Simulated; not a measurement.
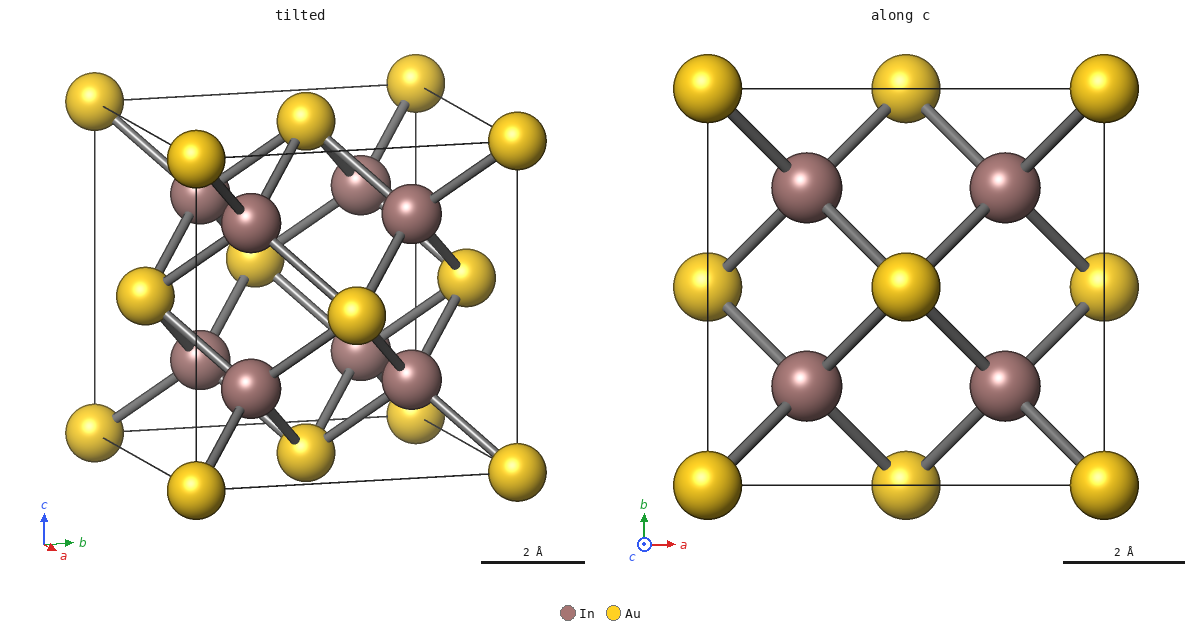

The image is a ball-and-stick drawing of a crystal, viewed slightly off an axis and along the c axis. The conventional unit cell is drawn as a box. Cell: a = 6.57 Å, b = 6.57 Å, c = 6.57 Å, α = 90.00°, β = 90.00°, γ = 90.00°.

The structure was taken from a structure as deposited in the Crystallography Open Database. Earlier steps of the study may have refined or changed the cell and positions. A calculation with the program used it as input.

Give a description of the structure.

Answer. The solid is In₂Au. The structure has Fm-3m (No. 225) symmetry and a face-centred cubic lattice. This arrangement goes by the name fluorite (CaF₂ type). With Z = 4, the cell contains 8 In, 4 Au. Each In atom has four Au in a tetrahedral arrangement at about 2.8 Å around it. About every Au there are eight In in a cubic arrangement at about 2.8 Å. The bonds build a three-dimensional framework.

Level of theory and settings: unnamed code, DFT r2SCAN, scalar-relativistic, plane waves, PAW, an energy cutoff of 500 eV, k-points about 0.14 Å⁻¹ apart, Gaussian smearing of 0.1 eV, no spin polarisation.

How large a gap does the method give, if there is one?

Answer. No gap: in this calculation bands cross the Fermi level.

What does a Bader analysis give?

Answer. In +0.56 e; Au -1.13 e.

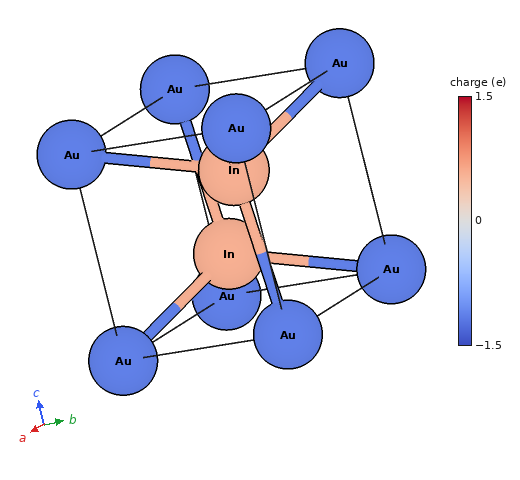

The atoms coloured by those charges. The run's cell of 3 atoms is drawn, so axes and origin can differ from the first picture.

Does this geometry sit at a stationary point of the energy?

Answer. Yes. All forces vanish to within 0.01 eV/Å. The pressure is 0.0 GPa, close to zero.

Time and hardware: a run of the r2SCAN single point behind this (3 atoms in its input) needed 78 s (wall time) on one thread of Arm Neoverse V1, with a peak memory of 0.68 GiB. Command: `dft run input.yaml --threads 1 --pin off --max-ram 2560MiB --backend cpu --events-out ev --progress --plain --runs-dir out`. The host was shared, and the program was a development build.
